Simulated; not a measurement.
The structure in question:

```
Hf O
1.0
     3.67431    0.00000    0.00000
     0.00000    3.67431    0.00000
     0.00000    0.00000    5.57183
Hf O
2 4
Cartesian
  1.8372 1.8372 2.7859
  0.0000 0.0000 0.0000
  0.0000 1.8372 3.7412
  1.8372 0.0000 4.6166
  1.8372 0.0000 1.8307
  0.0000 1.8372 0.9552
```

> What would you see if this were drawn?

This is HfO₂. It belongs to space group P4_2/nmc (No. 137) and has a primitive tetragonal lattice. With Z = 2, the cell contains 2 Hf, 4 O. The numbers of neighbours within bonding distance are Hf 8 and O 4. Some metal-metal contacts may not be counted.

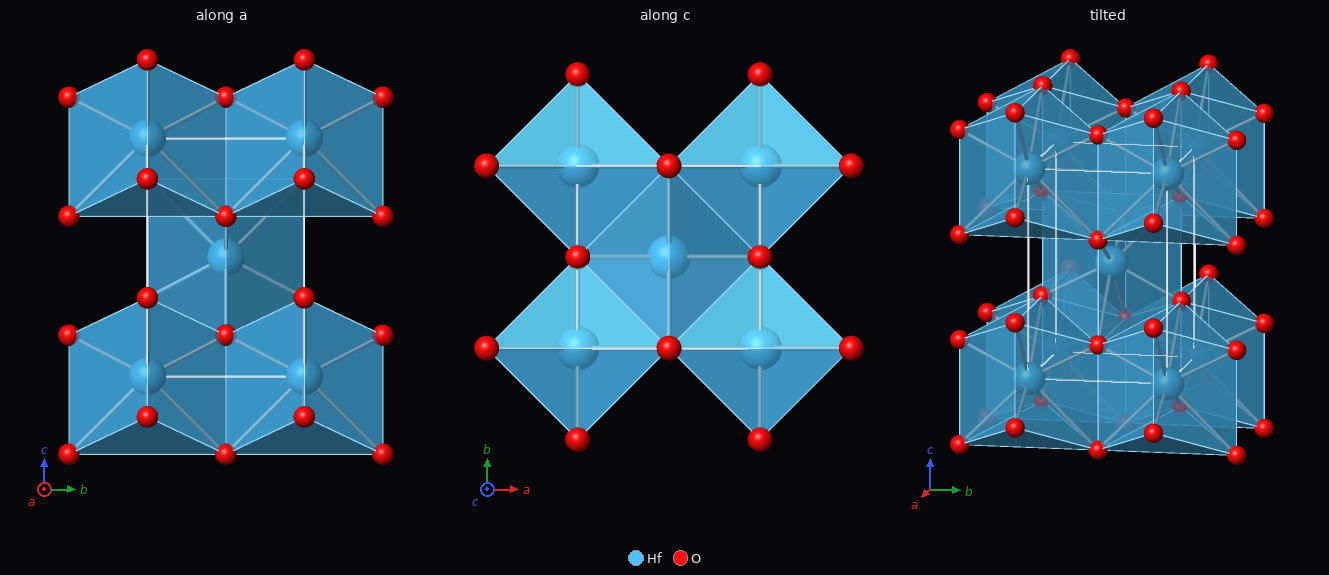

The figure gives a polyhedral picture of the atoms, viewed along the a axis, along the c axis and slightly off an axis. The edges of the conventional unit cell are marked. Some atoms of the next cells are drawn as well. Colours: hafnium blue, oxygen red.

The cell started as a structure listed in the Materials Project. It was relaxed at fixed volume with DFT PBE, scalar-relativistic, plane waves, PAW.

At this level of theory the cell isn't at rest (stretched, at -12 GPa), so its distances can differ from those at equilibrium, the more so the softer the solid.

Time and hardware: the PBE fixed-volume relaxation behind this (6 atoms in its input) took 37 s (wall time) on one thread of Intel Xeon Platinum 8375C (Ice Lake). Command: `dft run input.yaml --threads 1 --pin off --max-ram 2560MiB --backend cpu --events-out ev --progress --plain --runs-dir out`. The host was shared, so the time is rough. The program was a development build.
